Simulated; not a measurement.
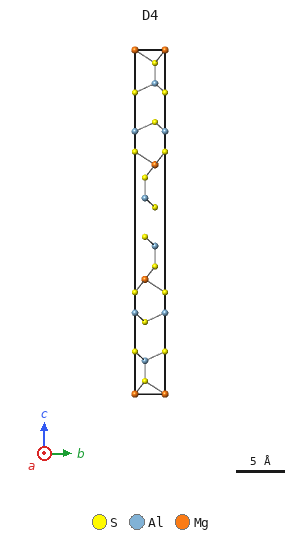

Solid MgAl₂S₄ (set up in R-3m), relaxed (cell and atoms) with several dispersion corrections. The picture shows the result with D4. A ball-and-stick model of the conventional cell (3 times the calculation's cell), seen along the a axis. Lengths and directions refer to the drawn axes.

Computed with an electronic-structure code: PBE, built-in PAW. (plane-wave cutoff 420 eV; k-point mesh 8 × 8 × 8; occupations fermi-dirac; smearing width 0.05 eV; no spin polarisation; cell and atoms relaxed; force threshold 0.01 eV/Å)

| dispersion correction | volume (Å³/atom) | a (Å) | c (Å) |
| --- | --- | --- | --- |
| D4 | 20.256 | 3.674 | 36.382 |
| D3(BJ)-ATM | 20.350 | 3.676 | 36.510 |
| none | ? | ? | ? |
| D3(BJ) | 20.233 | 3.672 | 36.392 |

> Fill in the missing row.

With none the volume is the largest of the series, above D3(BJ)-ATM (20.350). The calculation gives 22.567 Å³/atom (a = 3.717 Å, c = 39.610 Å). In order of volume: D3(BJ) < D4 < D3(BJ)-ATM < none; the spread is 11.5 %.

Each member starts from this one structure; whether another phase lies lower wasn't checked.

Time and hardware: 4 timed runs behind this (inputs of 7 atoms) took 16 to 24 s of wall time each, on 4 threads of Intel Xeon Platinum 8488C (Sapphire Rapids). Among them: PBE cell relaxation, 16 s; PBE+D3(BJ) cell relaxation, 24 s. Each time covers all that its run computed. The hosts were shared, so the times are rough. The program was a development build.
